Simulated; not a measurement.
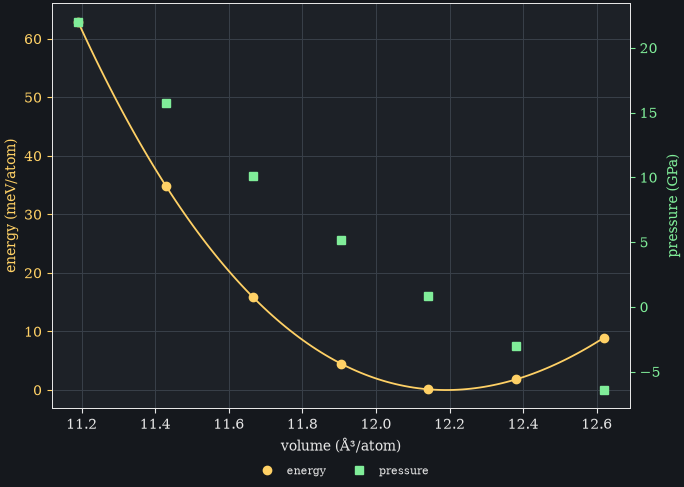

Figure. Energy and pressure against volume for Ni₃Pt, space group Pm-3m (No. 221).

A third-order Birch–Murnaghan fit gives V0 = 12.19 Å³/atom, B0 = 205 GPa and B′ = 5.4. The energy is 62.86 meV/atom at volume 11.19 Å³/atom and 8.92 meV/atom at 12.62 Å³/atom; the lowest computed point is at volume 12.14 Å³/atom (0.12 meV/atom), in a single well. The pressure falls from 22.01 GPa at volume 11.19 Å³/atom to −6.42 GPa at 12.62 Å³/atom, and changes sign near 12.19 Å³/atom.

Calculation: plane-wave DFT, collinear spins; energies at scaled volumes of the given cell, shape and fractions fixed, counted from the fit's minimum, third-order Birch-Murnaghan fit. Level: PBE, collinear spin.

- k mesh: 7×7×7
- occupations: Fermi–Dirac
- smearing width: 0.05 eV
- potentials: built-in PAW
- wave cutoff: 420 eV
- density cutoff: 1680 eV

Cell as given: a = 3.625 Å, b = 3.625 Å, c = 3.625 Å, α = 90.00°, β = 90.00°, γ = 90.00°; 4 atoms.

Caveats: spin-orbit coupling left out, heavy elements.

Cost: the PBE equation of state behind this (4 atoms in its input) took 20 s on 2 threads of Intel Xeon Platinum 8581C (Emerald Rapids). The host was shared with other jobs. The program was a development build.
